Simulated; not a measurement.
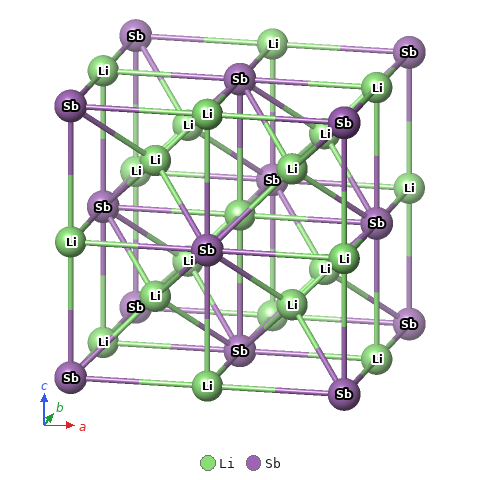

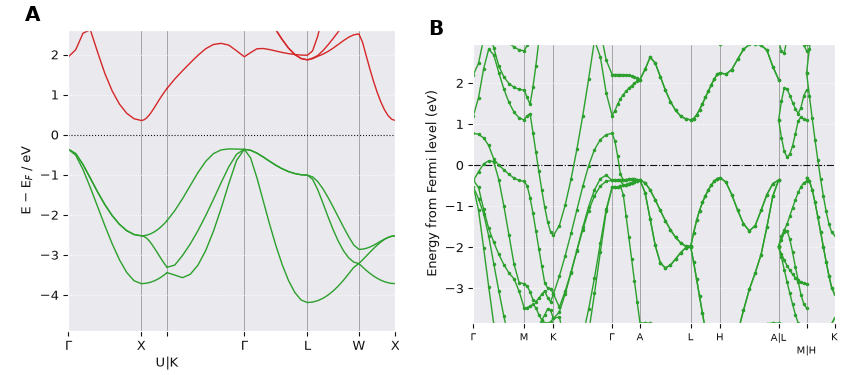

The first picture shows a structure, the second two computed band structures of different materials (energies from the Fermi level, put mid-gap where there is a gap). The structure was calculated with DFT, PBE, plane waves, PAW, no spin polarisation.

Q: Which plot belongs to the structure shown?

A: A. The structure is Li₃Sb, space group Fm-3m (No. 225), 4 atoms in the cell, and the calculation gives a gap of 0.7 eV. The other plot: B is AlAs, space group P6_3/mmc (No. 194), 4 atoms in the cell, NiAs type (PBE, metal).

Cost: of two timed runs behind this (PBE band structure), the shorter took 2 s of wall time and the longer 3.8 s, on 2 threads of Arm Neoverse V2 (where recorded). Some shared hosts; development build.
